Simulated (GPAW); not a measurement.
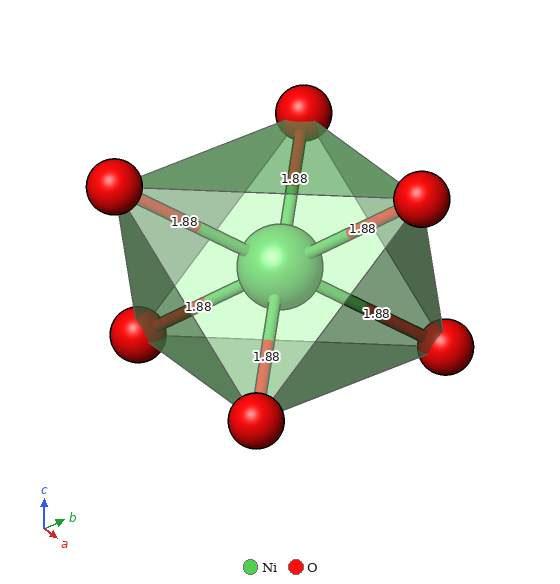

Coordination of Ni in NiO2 (P-3m1); bond lengths in Å. Shape measures S are computed against regular polyhedra or, for capped shapes, the nearer of the equal-edge and equal-bond forms. Origin: a cell listed in the Materials Project, as set up for an electronic-structure calculation.

Q: Name the coordination polyhedron and say how regular it is.

A: NiO6: a slightly distorted octahedron (coordination number 6, S = 0.69; next best trigonal prism, S = 16.5).

Q: Does the central atom sit at the centroid of its ligands?

A: Yes, to within 0.01 Å; the site symmetry is -3m.

Cost: a run of the PBE single point behind this (3 atoms in its input) took 2.2 min of wall time on one thread of Arm Neoverse V1. The host was shared, so the time is rough.
